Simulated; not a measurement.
## What a change does: single-point calculation on WN₂

System: WN₂ (C2/c, 6 atoms in the cell).
Method of run A: DFT, PBEsol, dispersion d3bjatm, plane waves, PAW, no spin polarisation.

The structure derives from a Materials Project entry. Text and figures count atoms from 1; the logs count them from 0 in places.

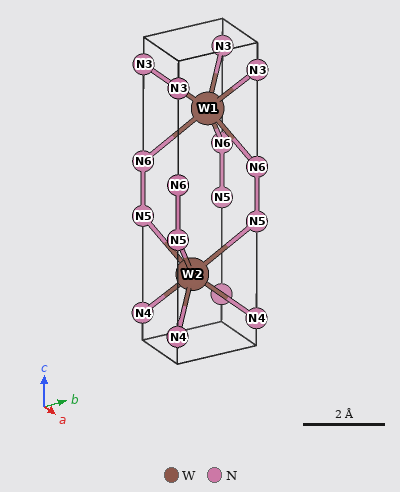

Figure 1. The input geometry (ball-and-stick view of the cell of the calculation, seen slightly off an axis; atoms are numbered from 1 in the order of the input).

**Input file, run A**
```yaml
crystal:
  lattice:
    - [2.9015180686, 0.0, 0.0181344879]
    - [-1.4507590343, 2.5127883569, -0.009067244]
    - [0.0483725068, 0.0, 7.7396010868]
  atoms:
    - { symbol: W, position: [0.3333333333, 0.6666666667, 0.75] }
    - { symbol: W, position: [0.6666666667, 0.3333333333, 0.25] }
    - { symbol: "N", position: [0.0, 0.0, 0.9098686533] }
    - { symbol: "N", position: [0.0, 0.0, 0.0901313467] }
    - { symbol: "N", position: [0.0, 0.0, 0.4098686533] }
    - { symbol: "N", position: [0.0, 0.0, 0.5901313467] }
basis:
  ecutwfc: 420
kpoints:
  mp_grid: { grid: [12, 12, 4] }
hamiltonian:
  xc: pbesol
  dispersion: d3bjatm
scf:
  occupations: { method: gaussian, width: 0.05 }
  algorithm: density_mixing
output:
  forces: true
  eigenvalues: true
  stress: true
```

Command:
```bash
dft run input.yaml --threads 1 --pin off --max-ram 2560MiB --backend cpu --events-out ev --progress --plain --runs-dir out
```

Hardware: 1 thread of Intel Xeon @ 2.90GHz (Ice Lake), 32 GiB of memory available, shared host.

**Output, shortened to warnings, some set-up lines, iterations and results (run A)**
```
Basis set: ecut = 420 eV, 1097 PW (Γ), exchange–correlation on 40×40×108 points (8 copies of the dense FFT grid, shifted against one another)
Symmetry: 4 space group operations
k-points: 164 of 576
Initial density: superposition of atomic densities (neutral atoms: chi_scale 0, normalization atom), corrected by the library's trained network
[...]
SCF iter   1: F=—  HF=-22031.574443 eV  |F-HF|=—  |Δ(HF+E_count)|=         —  Δρ=2.38e-2  dr2=3.09e-1  ethr=1.77e-3  ⟨swp⟩=6.0  Hψ=21800  notcnv=0
SCF iter   2: F=—  HF=-22031.525803 eV  |F-HF|=—  |Δ(HF+E_count)|=   4.86e-2  Δρ=9.59e-3  dr2=5.34e-2  ethr=6.43e-4  ⟨swp⟩=1.9  Hψ=6820  notcnv=0  defer=254
SCF iter   3: F=—  HF=-22031.516348 eV  |F-HF|=—  |Δ(HF+E_count)|=   9.46e-3  Δρ=1.62e-3  dr2=1.29e-3  ethr=1.11e-4  ⟨swp⟩=2.0  Hψ=6969  notcnv=0  defer=256
SCF iter   4: F=—  HF=-22031.516121 eV  |F-HF|=—  |Δ(HF+E_count)|=   2.26e-4  Δρ=2.19e-4  dr2=2.27e-5  ethr=2.68e-6  ⟨swp⟩=2.0  Hψ=6802  notcnv=0  defer=92
SCF iter   5: F=—  HF=-22031.516119 eV  |F-HF|=—  |Δ(HF+E_count)|=   2.59e-6  Δρ=6.07e-5  dr2=2.00e-6  ethr=4.74e-8  ⟨swp⟩=2.1  Hψ=7600  notcnv=0  defer=92
SCF iter   6: F=-22031.516120 eV  HF=-22031.516120 eV  |F-HF|=1.88e-8  |Δ(HF+E_count)|=   9.59e-7  Δρ=9.91e-6  dr2=3.34e-8  ethr=2.08e-10  ⟨swp⟩=7.3  Hψ=24173  notcnv=0
SCF 1 converged in 6 iterations: F = -22031.516120 eV  dr2 = 3.34e-8
SCF converged after 6 iterations
Free energy (F): -22031.516120 eV
Harris-Foulkes:  -22031.516120 eV  (|F-HF|=1.88e-8)
Internal energy: -22031.516120 eV  (E = F + TS)
E sigma→0 (E₀):  -22031.516120 eV
Fermi energy:    18.467994 eV
--- Per-component energies (eV) ---
  E_band       = -163.677568
  E_kinetic    = 1432.940119
  E_local      = -2091.137200  (includes V_loc(G=0)·N_el)
  E_nonlocal   = 185.999378
  E_hartree    = 711.230485
  E_xc         = -769.637875
  E_vxc        = -782.729318  (∫ρ·V_xc dr)
  E_paw        = -17362.122234  (= ΣΔE_a)
  E_vpaw       = -331.209595  (= ΣTr[D̂ρ^β])
  E_aug_tail   = 0.000270  (compensation charges beyond the density's cutoff)
  E_ewald      = -4137.709931
  E_disp       = -1.635110  (pairwise vdW)
  E_core_change = 0.555980  (= ΣΔE_core)
  E_smearing   = -0.000000  (= −TS)
  E_closure    = 0.000000  (closes the sum)
  Σ components = -22031.516120   (vs F -22031.516120, Δ=0.00e0)
--- Forces (eV/Å), atoms counted from 1 ---
  atom   1  W      0.00000000    -0.00689827     0.00000000
  atom   2  W      0.00000000     0.00689827    -0.00000000
  atom   3  N     -0.12462993     0.00266420     0.00157825
  atom   4  N      0.12462993    -0.00266420    -0.00157825
  atom   5  N     -0.12462993    -0.00266420     0.00157825
  atom   6  N      0.12462993     0.00266420    -0.00157825
  max |Σ_I F_I| component: 8.67e-19 eV/Å
--- Stress (GPa, compression-positive) ---
       -4.016240      -0.000000      -3.701212
       -0.000000      -4.050297       0.000000
       -3.701212       0.000000      -3.878028
  P = ⅓ Tr σ = -3.9815 GPa (-39.815 kbar)
```

The input of run B differs as follows (lines with − go, lines with + come):
```diff
-  dispersion: d3bjatm
-  algorithm: density_mixing
```

What does this change do to the results?

The total energies belong to different models, so their difference says nothing on which is more stable or more accurate. The pressure goes from −3.98 to 0.06 GPa. The dispersion correction adds attraction between all atoms, which pulls the cell inwards and lowers the pressure. The number of SCF iterations is the same.

**Output, shortened to warnings, some set-up lines, iterations and results (run B)**
```
Basis set: ecut = 420 eV, 1097 PW (Γ), exchange–correlation on 40×40×108 points (8 copies of the dense FFT grid, shifted against one another)
Symmetry: 4 space group operations
k-points: 164 of 576
Initial density: superposition of atomic densities (neutral atoms: chi_scale 0, normalization atom), corrected by the library's trained network
[...]
SCF iter   1: F=—  HF=-22029.939334 eV  |F-HF|=—  |Δ(HF+E_count)|=         —  Δρ=2.38e-2  dr2=3.09e-1  ethr=1.77e-3  ⟨swp⟩=6.0  Hψ=21800  notcnv=0
SCF iter   2: F=—  HF=-22029.890694 eV  |F-HF|=—  |Δ(HF+E_count)|=   4.86e-2  Δρ=9.59e-3  dr2=5.34e-2  ethr=6.43e-4  ⟨swp⟩=1.9  Hψ=6820  notcnv=0  defer=254
SCF iter   3: F=—  HF=-22029.881238 eV  |F-HF|=—  |Δ(HF+E_count)|=   9.46e-3  Δρ=1.62e-3  dr2=1.29e-3  ethr=1.11e-4  ⟨swp⟩=2.0  Hψ=6969  notcnv=0  defer=256
SCF iter   4: F=—  HF=-22029.881012 eV  |F-HF|=—  |Δ(HF+E_count)|=   2.26e-4  Δρ=2.19e-4  dr2=2.27e-5  ethr=2.68e-6  ⟨swp⟩=2.0  Hψ=6802  notcnv=0  defer=92
SCF iter   5: F=—  HF=-22029.881009 eV  |F-HF|=—  |Δ(HF+E_count)|=   2.59e-6  Δρ=6.07e-5  dr2=2.00e-6  ethr=4.74e-8  ⟨swp⟩=2.1  Hψ=7600  notcnv=0  defer=92
SCF iter   6: F=-22029.881010 eV  HF=-22029.881010 eV  |F-HF|=1.88e-8  |Δ(HF+E_count)|=   9.59e-7  Δρ=9.91e-6  dr2=3.34e-8  ethr=2.08e-10  ⟨swp⟩=7.3  Hψ=24173  notcnv=0
SCF 1 converged in 6 iterations: F = -22029.881010 eV  dr2 = 3.34e-8
SCF converged after 6 iterations
Free energy (F): -22029.881010 eV
Harris-Foulkes:  -22029.881010 eV  (|F-HF|=1.88e-8)
Internal energy: -22029.881010 eV  (E = F + TS)
E sigma→0 (E₀):  -22029.881010 eV
Fermi energy:    18.467994 eV
--- Per-component energies (eV) ---
  E_band       = -163.677568
  E_kinetic    = 1432.940119
  E_local      = -2091.137200  (includes V_loc(G=0)·N_el)
  E_nonlocal   = 185.999378
  E_hartree    = 711.230485
  E_xc         = -769.637875
  E_vxc        = -782.729318  (∫ρ·V_xc dr)
  E_paw        = -17362.122234  (= ΣΔE_a)
  E_vpaw       = -331.209595  (= ΣTr[D̂ρ^β])
  E_aug_tail   = 0.000270  (compensation charges beyond the density's cutoff)
  E_ewald      = -4137.709931
  E_core_change = 0.555980  (= ΣΔE_core)
  E_smearing   = -0.000000  (= −TS)
  E_closure    = 0.000000  (closes the sum)
  Σ components = -22029.881010   (vs F -22029.881010, Δ=0.00e0)
--- Forces (eV/Å), atoms counted from 1 ---
  atom   1  W      0.00000000    -0.00689854     0.00000000
  atom   2  W      0.00000000     0.00689854    -0.00000000
  atom   3  N     -0.12462137     0.00266443     0.00492656
  atom   4  N      0.12462137    -0.00266443    -0.00492656
  atom   5  N     -0.12462137    -0.00266443     0.00492656
  atom   6  N      0.12462137     0.00266443    -0.00492656
  max |Σ_I F_I| component: 8.67e-19 eV/Å
--- Stress (GPa, compression-positive) ---
        0.079025      -0.000000      -3.699120
       -0.000000       0.044975       0.000000
       -3.699120       0.000000       0.060375
  P = ⅓ Tr σ = 0.0615 GPa (0.615 kbar)
```

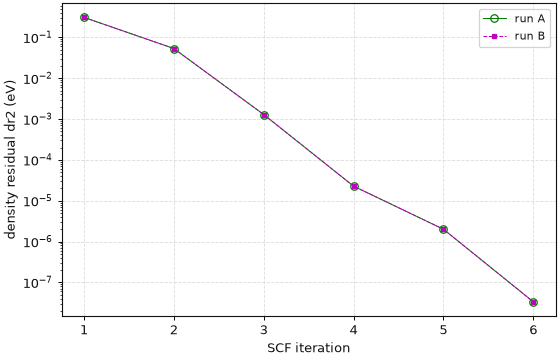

Figure 2. Convergence of the two runs: density residual dr2 against the SCF iteration. Run A takes 6 iterations in all, and run B takes 6.

**The two runs side by side**

| quantity | run A | run B |
| --- | --- | --- |
| outcome | converged | converged |
| free energy per atom (eV) | −3671.9194 | −3671.6468 |
| gap on the mesh (eV) | 1.26 | 1.26 |
| pressure (GPa) | −3.98 | 0.06 |
| largest force (eV/Å) | 0.125 | 0.125 |
| SCF iterations | 6 | 6 |
| irreducible k-points | 164 | 164 |
| plane waves at Γ | 1097 | 1097 |
| wall time (shared host) | 10 s | 10 s |

For both runs: Spin–orbit coupling is left out, which matters for W.
